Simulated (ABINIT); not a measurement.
# Run report: PbTe, band-structure run (part 1 of 4)

The run: band-structure run of PbTe (Pm-3m, 2 atoms in the cell). Method and program: Kohn-Sham DFT of a periodic cell, r2SCAN, JTH PAW LDA v2.0, no spin polarisation (ABINIT 10.8.3).

The structure derives from a Materials Project entry.

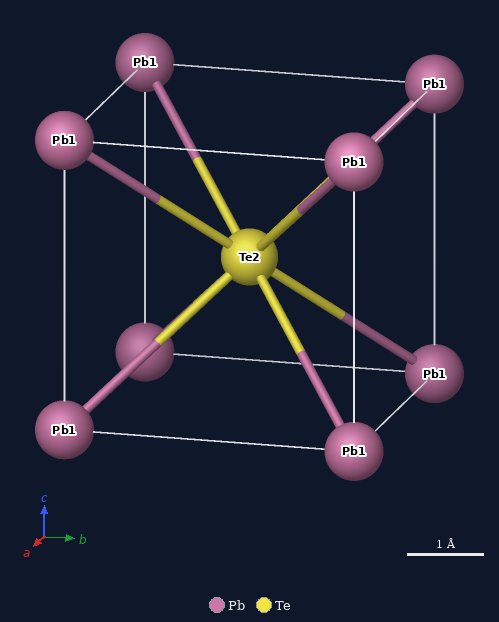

The structure as given in the input (ball-and-stick view of the cell of the calculation, seen slightly off an axis; atoms are numbered from 1 in the order of the input).

Key numbers:

| quantity | value |
| --- | --- |
| outcome | converged |
| space group (tolerance 0.01 Å) | Pm-3m (221) |
| electrons treated | 20 |
| free energy | 154.8433 eV |
| Fermi energy | −0.393 eV |
| gap on the k-point mesh | none (metallic) |
| pressure | −0.56 GPa |
| largest force (length of the vector) | under 0.001 eV/Å |
| hardware | 1 thread of Intel Xeon (Sapphire Rapids), 16 GiB of memory available, shared host |
| wall time | 2.2 min |
| peak memory | 0.15 GiB |

Spin–orbit coupling is left out, which matters for Pb.

Input:
```
# Datasets: ground state, then fixed potential
ndtset 2

# Pseudopotentials
pp_dirpath "./"
pseudos "Pb.LDA_PW-JTH.xml, Te.LDA_PW-JTH.xml"

# Structure
acell 3*1.0 Angstrom
rprim
     4.0022870000     0.0000000000     0.0000000000
     0.0000000000     4.0022870000     0.0000000000
     0.0000000000     0.0000000000     4.0022870000
ntypat 2
znucl 82 52
natom 2
typat 1 2
xred
     0.0000000000     0.0000000000     0.0000000000
     0.5000000000     0.5000000000     0.5000000000

# Plane-wave basis
ecut 544.227725 eV
pawecutdg 40.0

# Exchange and correlation
ixc -497498
usekden 1
pawxcdev 0

# Bands and occupations
occopt 3
tsmear 0.05 eV

# SCF cycle
nstep 100

# Output
iomode 3
prtwf 0
prteig 0
prtebands 0
enunit 1
prtden1 1
prtkden1 1
prtvha1 1
prtvclmb1 1
prtpot1 1

# Dataset 1
kptopt1 1
ngkpt1 7 7 7
nshiftk1 1
shiftk1 0.0 0.0 0.0
nband1 14
tolvrs1 1.0e-7

# Dataset 2: bands along G-X-M-G-R-X
iscf2 -2
getden2 1
getkden2 1
nband2 20
nbdbuf2 4
tolwfr2 1.0e-11
kptopt2 -5
ndivsm2 6
prteig2 1
kptbounds2
     0.0000000000     0.0000000000     0.0000000000
     0.0000000000     0.5000000000     0.0000000000
     0.5000000000     0.5000000000     0.0000000000
     0.0000000000     0.0000000000     0.0000000000
     0.5000000000     0.5000000000     0.5000000000
     0.0000000000     0.5000000000     0.0000000000
```

Launched with:
```bash
abinit run.abi > log 2>&1
```

Output:
```
.Version 10.8.3 of ABINIT
 DATASET    1 : space group Pm -3 m (#221); Bravais cP (primitive cubic)
================================================================================
 Values of the parameters that define the memory need for DATASET  1.
     intxc =       0    ionmov =       0      iscf =      17    lmnmax =      18
     lnmax =       6     mgfft =      32  mpssoang =       3    mqgrid =    3001
     natom =       2  nloc_mem =       2    nspden =       1   nspinor =       1
    nsppol =       1      nsym =      48    n1xccc =       1    ntypat =       2
    occopt =       3   xclevel =       2
       mpw =        1861          nfft =       32768          nkpt =          20
 PAW method is used; the additional fine FFT grid is defined by:
   mgfftf=        45    nfftf =     91125
================================================================================
================================================================================

 DATASET    2 : space group Pm -3 m (#221); Bravais cP (primitive cubic)
================================================================================
 Values of the parameters that define the memory need for DATASET  2.
     intxc =       0    ionmov =       0      iscf =      -2    lmnmax =      18
     lnmax =       6     mgfft =      32  mpssoang =       3    mqgrid =    3001
     natom =       2  nloc_mem =       2    nspden =       1   nspinor =       1
    nsppol =       1      nsym =      48    n1xccc =       1    ntypat =       2
    occopt =       3   xclevel =       2
       mpw =        1863          nfft =       32768          nkpt =          39
 PAW method is used; the additional fine FFT grid is defined by:
   mgfftf=        45    nfftf =     91125
================================================================================
================================================================================

--------------------------------------------------------------------------------
------------- Echo of variables that govern the present computation ------------
--------------------------------------------------------------------------------
 -outvars: echo values of preprocessed input variables --------
            acell      1.8897261259E+00  1.8897261259E+00  1.8897261259E+00 Bohr
              amu      2.07200000E+02  1.27600000E+02
             ecut      2.00000000E+01 Hartree
           enunit           1
           getden1          0
           getden2          1
          getkden1          0
          getkden2          1
             iscf1         17
             iscf2         -2
              ixc     -497498
           jdtset        1    2
           kptopt1          1
           kptopt2         -5
         kptrlatt        7    0    0      0    7    0      0    0    7
          kptrlen1     5.29425842E+01
          kptrlen2     3.00000000E+01
            natom           2
            nband1         14
            nband2         20
           nbdbuf1          0
           nbdbuf2          4
           ndtset           2
           ndivsm1          0
           ndivsm2          6
            ngfft          32      32      32
          ngfftdg          45      45      45
             nkpt1         20
             nkpt2         39
            nstep         100
             nsym          48
           ntypat           2
           occopt           3
        pawecutdg      4.00000000E+01 Hartree
         pawxcdev           0
        prtebands           0
           prteig1          0
           prteig2          1
          prtkden           1
           prtpot1          1
           prtpot2          0
         prtvclmb1          1
         prtvclmb2          0
           prtvha1          1
           prtvha2          0
            prtwf           0
            rprim      4.0022870000E+00  0.0000000000E+00  0.0000000000E+00
                       0.0000000000E+00  4.0022870000E+00  0.0000000000E+00
                       0.0000000000E+00  0.0000000000E+00  4.0022870000E+00
           shiftk1     0.00000000E+00  0.00000000E+00  0.00000000E+00
           shiftk2     5.00000000E-01  5.00000000E-01  5.00000000E-01
          spgroup         221
           tolvrs1     1.00000000E-07
           tolvrs2     0.00000000E+00
           tolwfr1     0.00000000E+00
           tolwfr2     1.00000000E-11
           tsmear      1.83746611E-03 Hartree
            typat      1  2
          usekden           1
           useylm           1
           xangst      0.0000000000E+00  0.0000000000E+00  0.0000000000E+00
                       2.0011435000E+00  2.0011435000E+00  2.0011435000E+00
            xcart      0.0000000000E+00  0.0000000000E+00  0.0000000000E+00
                       3.7816131536E+00  3.7816131536E+00  3.7816131536E+00
             xred      0.0000000000E+00  0.0000000000E+00  0.0000000000E+00
                       5.0000000000E-01  5.0000000000E-01  5.0000000000E-01
            znucl       82.00000   52.00000

================================================================================

 chkinp: Checking input parameters for consistency, jdtset=   1.

 chkinp: Checking input parameters for consistency, jdtset=   2.

================================================================================
== DATASET  1 ==================================================================

--- !DatasetInfo
iteration_state: {dtset: 1, }
dimensions: {natom: 2, nkpt: 20, mband: 14, nsppol: 1, nspinor: 1, nspden: 1, mpw: 1861, }
cutoff_energies: {ecut:  20.0, pawecutdg:  40.0, }
electrons: {nelect:   2.00000000E+01, charge:   0.00000000E+00, occopt:   3.00000000E+00, tsmear:   1.83746611E-03, }
meta: {optdriver: 0, ionmov: 0, optcell: 0, iscf: 17, paral_kgb: 0, }
...

 Real(R)+Recip(G) space primitive vectors, cartesian coordinates (Bohr,Bohr^-1):
 R(1)=  7.5632263  0.0000000  0.0000000  G(1)=  0.1322187  0.0000000  0.0000000
 R(2)=  0.0000000  7.5632263  0.0000000  G(2)=  0.0000000  0.1322187  0.0000000
 R(3)=  0.0000000  0.0000000  7.5632263  G(3)=  0.0000000  0.0000000  0.1322187
 Unit cell volume ucvol=  4.3263464E+02 bohr^3
 Angles (23,13,12)=  9.00000000E+01  9.00000000E+01  9.00000000E+01 degrees

 Coarse grid specifications (used for wave-functions):

 getcut: wavevector=  0.0000  0.0000  0.0000  ngfft=  32  32  32
         ecut(hartree)=     20.000   => boxcut(ratio)=   2.10166

 Fine grid specifications (used for densities):

 getcut: wavevector=  0.0000  0.0000  0.0000  ngfft=  45  45  45
         ecut(hartree)=     40.000   => boxcut(ratio)=   2.04339

--- Pseudopotential description ------------------------------------------------
- pspini: atom type   1  psp file is ./Pb.LDA_PW-JTH.xml
 Pseudopotential format is: paw10
 basis_size (lnmax)=  6 (lmn_size= 18), orbitals=   0   0   1   1   2   2
 Spheres core radius: rc_sph= 2.40264019
 Shapefunction is BESSEL type: shapef(r,l)=aa(1,l)*jl(q(1,l)*r)+aa(2,l)*jl(q(2,l)*r)
 Radius for shape functions =  2.00872932
 Compensation charge density is not taken into account in XC energy/potential

- pspini: atom type   2  psp file is ./Te.LDA_PW-JTH.xml
 Pseudopotential format is: paw10
 basis_size (lnmax)=  4 (lmn_size=  8), orbitals=   0   0   1   1
 Spheres core radius: rc_sph= 2.31107438
 Shapefunction is SIN type: shapef(r)=[sin(pi*r/rshp)/(pi*r/rshp)]**2
 Radius for shape functions =  2.10488624
 Compensation charge density is not taken into account in XC energy/potential

   2.62144581E+03                                ecore*ucvol(ha*bohr**3)
--------------------------------------------------------------------------------

================================================================================

--- !BeginCycle
iteration_state: {dtset: 1, }
solver: {iscf: 17, nstep: 100, nline: 4, wfoptalg: 10, }
tolerances: {tolvrs: 1.00E-07, }
...

     iter   Etot(hartree)      deltaE(h)  residm     nres2
 ETOT  1   6.7158588250092     6.716E+00 3.212E+00 2.299E+00
 ETOT  2   5.6778500258931    -1.038E+00 4.931E-01 2.371E+00
 ETOT  3   5.6901666534769     1.232E-02 4.175E-02 3.982E-01
 ETOT  4   5.6907233635196     5.567E-04 7.454E-03 8.242E-02
 ETOT  5   5.6904545965477    -2.688E-04 2.516E-02 4.110E-03
 ETOT  6   5.6903925329569    -6.206E-05 5.984E-03 1.389E-03
 ETOT  7   5.6903846598162    -7.873E-06 1.916E-03 1.472E-04
 ETOT  8   5.6903852561318     5.963E-07 4.995E-04 9.567E-06
 ETOT  9   5.6903850908052    -1.653E-07 3.815E-03 3.648E-06
 ETOT 10   5.6903850820873    -8.718E-09 1.385E-03 1.553E-08

 At SCF step   10       nres2   =  1.55E-08 < tolvrs=  1.00E-07 =>converged.

Result for kinetic energy density :

--------------------------------------------------------------------------------
 Total kinetic energy density [Ha/Bohr^3]
)     Maximum=    1.1141E-01  at reduced coord.    0.0000    0.8889    0.9111
)     Minimum=    3.0032E-03  at reduced coord.    0.4889    0.1333    0.0000
   Integrated=    7.3588E+00
--------------------------------------------------------------------------------

 Cartesian components of stress tensor (hartree/bohr^3)
  sigma(1 1)=  1.89581055E-05  sigma(3 2)=  0.00000000E+00
  sigma(2 2)=  1.89581055E-05  sigma(3 1)=  0.00000000E+00
  sigma(3 3)=  1.89581055E-05  sigma(2 1)=  0.00000000E+00

--- !ResultsGS
iteration_state: {dtset: 1, }
comment   : Summary of ground state results
lattice_vectors:
- [  7.5632263,   0.0000000,   0.0000000, ]
- [  0.0000000,   7.5632263,   0.0000000, ]
- [  0.0000000,   0.0000000,   7.5632263, ]
lattice_lengths: [   7.56323,    7.56323,    7.56323, ]
lattice_angles: [ 90.000,  90.000,  90.000, ] # degrees, (23, 13, 12)
lattice_volume:   4.3263464E+02
convergence: {deltae: -8.718E-09, res2:  1.553E-08, residm:  1.385E-03, diffor: null, }
etotal    :   5.69038508E+00
entropy   :   0.00000000E+00
fermie    :  -1.44526017E-02
cartesian_stress_tensor: # hartree/bohr^3
- [  1.89581055E-05,   0.00000000E+00,   0.00000000E+00, ]
- [  0.00000000E+00,   1.89581055E-05,   0.00000000E+00, ]
- [  0.00000000E+00,   0.00000000E+00,   1.89581055E-05, ]
pressure_GPa:  -5.5777E-01
xred      :
- [  0.0000E+00,   0.0000E+00,   0.0000E+00, Pb]
- [  5.0000E-01,   5.0000E-01,   5.0000E-01, Te]
cartesian_forces: # hartree/bohr
- [ -0.00000000E+00,  -0.00000000E+00,  -0.00000000E+00, ]
- [ -0.00000000E+00,  -0.00000000E+00,  -0.00000000E+00, ]
force_length_stats: {min:   0.00000000E+00, max:   0.00000000E+00, mean:   0.00000000E+00, }
...

 Integrated electronic density in atomic spheres:
 ------------------------------------------------
 Atom  Sphere_radius  Integrated_density
    1        2.40264         11.28111586
    2        2.31107          3.15846260

================================================================================

 ----iterations are completed or convergence reached----

 Mean square residual over all n,k,spin=   53.364E-07; max=  13.853E-04
 reduced coordinates (array xred) for    2 atoms
       0.000000000000      0.000000000000      0.000000000000
       0.500000000000      0.500000000000      0.500000000000
 rms dE/dt=  0.0000E+00; max dE/dt=  0.0000E+00; dE/dt below (all hartree)
    1       0.000000000000      0.000000000000      0.000000000000
    2       0.000000000000      0.000000000000      0.000000000000

 cartesian coordinates (angstrom) at end:
    1      0.00000000000000     0.00000000000000     0.00000000000000
    2      2.00114350000000     2.00114350000000     2.00114350000000

 cartesian forces (hartree/bohr) at end:
    1     -0.00000000000000    -0.00000000000000    -0.00000000000000
    2     -0.00000000000000    -0.00000000000000    -0.00000000000000
 frms,max,avg= 0.0000000E+00 0.0000000E+00   0.000E+00  0.000E+00  0.000E+00 h/b

 cartesian forces (eV/Angstrom) at end:
    1     -0.00000000000000    -0.00000000000000    -0.00000000000000
    2     -0.00000000000000    -0.00000000000000    -0.00000000000000
 frms,max,avg= 0.0000000E+00 0.0000000E+00   0.000E+00  0.000E+00  0.000E+00 e/A
 length scales=  1.889726125908  1.889726125908  1.889726125908 bohr
              =  1.000000000000  1.000000000000  1.000000000000 angstroms
 Fermi (or HOMO) energy (eV) =  -0.39328   Average Vxc (eV)=  -9.79219
 Eigenvalues (   eV  ) for nkpt=  20  k points:
 kpt#   1, nband= 14, wtk=  0.00292, kpt=  0.0000  0.0000  0.0000 (reduced coord)
 -18.31879  -18.31879  -18.23283  -18.23283  -18.23283  -13.02978   -7.35504   -2.06189
  -2.06189   -2.06189    4.09201    4.09204    5.14965    5.14965
 prteigrs : prtvol=0 or 1, do not print more k-points.

--- !EnergyTerms
iteration_state     : {dtset: 1, }
comment             : Components of total free energy in Hartree
kinetic             :  7.35877741354098E+00
hartree             :  2.11828531437045E+01
xc                  : -6.25835086369728E+00
Ewald energy        : -5.24232798270777E+01
psp_core            :  6.05926013133482E+00
local_psp           : -6.66600527433000E+01
PAW spherical_terms :  9.64312480490628E+01
internal            :  5.69045530356806E+00
'-kT*entropy'       : -2.90500409391097E-04
total_energy        :  5.69016480315867E+00
total_energy_eV     :  1.54837272262037E+02
...

--- !EnergyTermsDC
iteration_state     : {dtset: 1, }
comment             : '"Double-counting" decomposition of free energy'
band_energy         : -8.75022745185816E+00
Ewald energy        : -5.24232798270777E+01
psp_core            :  6.05926013133482E+00
xc_dc               : -2.16564260108790E+01
PAW spherical_terms :  8.24613487409769E+01
internal            :  5.69067558249674E+00
'-kT*entropy'       : -2.90500409391097E-04
total_energy_dc     :  5.69038508208735E+00
total_energy_dc_eV  :  1.54843266357047E+02
...

--- !EnergyTermsWithPAWCore
iteration_state     : {dtset: 1, }
comment             : 'Components of total free energy, including PAW core contributions'
Total energy        : -2.76775567322733E+04
Total energy DC     : -2.76775565119944E+04
Total energy (eV)   : -7.53144686586941E+05
Total energy DC (eV): -7.53144680592846E+05
...

 Cartesian components of stress tensor (hartree/bohr^3)
  sigma(1 1)=  1.89581055E-05  sigma(3 2)=  0.00000000E+00
  sigma(2 2)=  1.89581055E-05  sigma(3 1)=  0.00000000E+00
  sigma(3 3)=  1.89581055E-05  sigma(2 1)=  0.00000000E+00

-Cartesian components of stress tensor (GPa)         [Pressure= -5.5777E-01 GPa]
- sigma(1 1)=  5.57766721E-01  sigma(3 2)=  0.00000000E+00
- sigma(2 2)=  5.57766721E-01  sigma(3 1)=  0.00000000E+00
- sigma(3 3)=  5.57766721E-01  sigma(2 1)=  0.00000000E+00

================================================================================
== DATASET  2 ==================================================================

--- !DatasetInfo
iteration_state: {dtset: 2, }
dimensions: {natom: 2, nkpt: 39, mband: 20, nsppol: 1, nspinor: 1, nspden: 1, mpw: 1863, }
cutoff_energies: {ecut:  20.0, pawecutdg:  40.0, }
electrons: {nelect:   2.00000000E+01, charge:   0.00000000E+00, occopt:   3.00000000E+00, tsmear:   1.83746611E-03, }
meta: {optdriver: 0, ionmov: 0, optcell: 0, iscf: -2, paral_kgb: 0, }
...

 mkfilename : getden/=0, take file _DEN from output of DATASET   1.

 mkfilename : getkden/=0, take file _KDEN from output of DATASET   1.

 Real(R)+Recip(G) space primitive vectors, cartesian coordinates (Bohr,Bohr^-1):
 R(1)=  7.5632263  0.0000000  0.0000000  G(1)=  0.1322187  0.0000000  0.0000000
 R(2)=  0.0000000  7.5632263  0.0000000  G(2)=  0.0000000  0.1322187  0.0000000
 R(3)=  0.0000000  0.0000000  7.5632263  G(3)=  0.0000000  0.0000000  0.1322187
 Unit cell volume ucvol=  4.3263464E+02 bohr^3
 Angles (23,13,12)=  9.00000000E+01  9.00000000E+01  9.00000000E+01 degrees

 Coarse grid specifications (used for wave-functions):

 getcut: wavevector=  0.0000  0.0000  0.0000  ngfft=  32  32  32
         ecut(hartree)=     20.000   => boxcut(ratio)=   2.10166

 Fine grid specifications (used for densities):

 getcut: wavevector=  0.0000  0.0000  0.0000  ngfft=  45  45  45
         ecut(hartree)=     40.000   => boxcut(ratio)=   2.04339
```
